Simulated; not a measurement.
```cif
data_structure
_symmetry_space_group_name_H-M 'P 1'
_symmetry_Int_Tables_number 1
_cell_length_a 4.3356
_cell_length_b 4.3356
_cell_length_c 2.8213
_cell_angle_alpha 90.000
_cell_angle_beta 90.000
_cell_angle_gamma 90.000
_cell_volume 53.03
loop_
_atom_site_label
_atom_site_type_symbol
_atom_site_fract_x
_atom_site_fract_y
_atom_site_fract_z
_atom_site_occupancy
Ge1 Ge 0.50000 0.50000 0.50000 1
Ge2 Ge 0.00000 0.00000 0.00000 1
O1 O 0.80700 0.19300 0.50000 1
O2 O 0.69300 0.69300 0.00000 1
O3 O 0.19300 0.80700 0.50000 1
O4 O 0.30700 0.30700 0.00000 1
```

Space group P4₂/mnm; not relaxed (largest force 0.8 eV/Å); computed pressure about 51 GPa in this cell.

Computed with an electronic-structure code, the program Kohn-Sham DFT of a periodic cell, exchange-only PBE, built-in PAW.

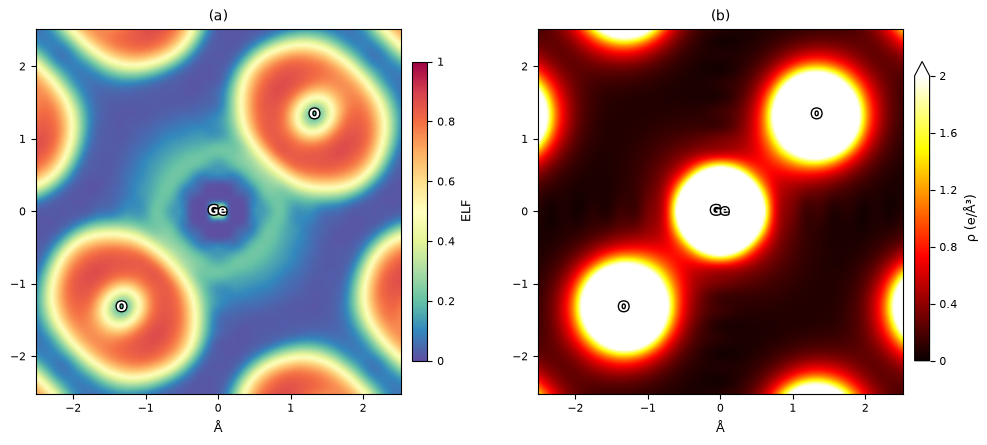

GeO₂. (a) electron localisation function; (b) valence charge density (pseudo) on the (001) plane of the conventional cell.

In a PAW calculation such maps are meaningful between the atoms, not at the nuclei.

> Interpret the plot.

- Atoms in the plane: Ge and O.
- Ge–O (1.88 Å): ρ is about 0.8 e/Å³ halfway; the ELF peaks at about 0.85 in the valence shell of O, 0.6 Å from its nucleus, and is about 0.45 at the midpoint.
- Between the atoms the lowest density in this plane is 0.03 e/Å³.
- The ELF also peaks beside O, away from the bonds: lone-pair regions.

The run behind this (6 atoms in its input) needed 2.7 s of wall time on 2 threads of Arm Neoverse V2, with a peak memory of 0.36 GiB. Launch command: `dft run input.yaml --threads 2 --pin off --max-ram 5120MiB --backend cpu --events-out ev --progress --plain --runs-dir out`. The host was shared, and the program was a development build.
